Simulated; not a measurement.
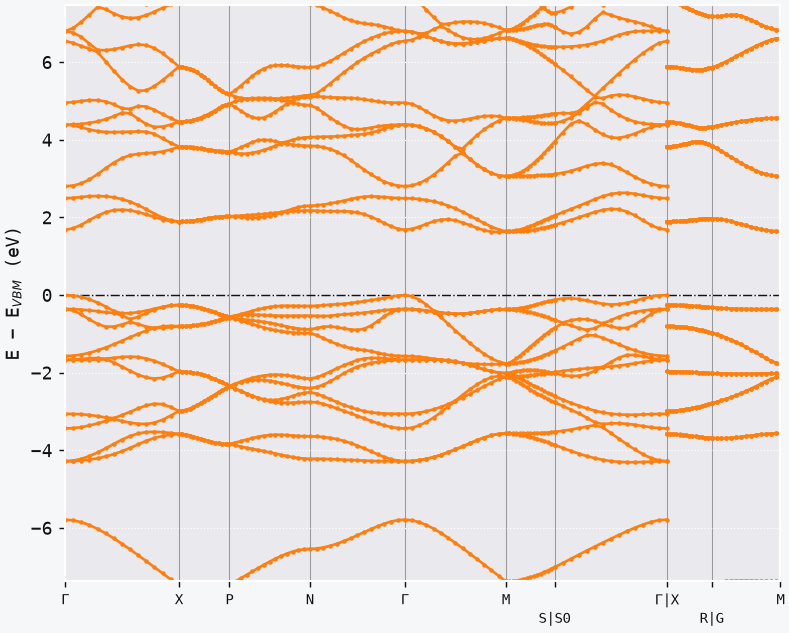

Band structure. Energies are counted from the top of the valence band.

**Which system does the plot belong to?**
A. GeSe₂, space group I-42d, 6 atoms in the cell; PBE
B. NiO₂, space group C2/m (No. 12), 3 atoms in the cell; PBE+D3(BJ), no spin polarisation
C. InSb, space group Cmcm (No. 63), 4 atoms in the cell; PBE

A. The material is gapped. The gap along this path is 1.62 eV and indirect, from the valence-band top at Γ to the conduction-band bottom between Γ and M; the smallest direct gap is 1.68 eV, at Γ. The top valence level at Γ is a single band, not degenerate (spin aside). The top valence band spans 0.6 eV and the lowest conduction band 0.6 eV. A body-centred tetragonal lattice: the path Γ–X–P–N–Γ–M–S|S0–Γ|X–R|G–M runs through the special points of its Brillouin zone.

Level of theory: DFT PBE, scalar-relativistic, plane waves, PAW, no spin polarisation, 6×6×6 k mesh, 420 eV cutoff, Gaussian smearing of 0.02 eV.

Wall time of the runs: PBE+D3(BJ) single point (3 atoms), 42 s on one thread; PBE single point (2 runs, 4 to 6 atoms), 2 to 2.7 min each on 1 to 2 threads. They ran on Arm Neoverse V1 or Arm Neoverse V2. Each time covers all that its run computed. The hosts were shared, and the program was a development build.
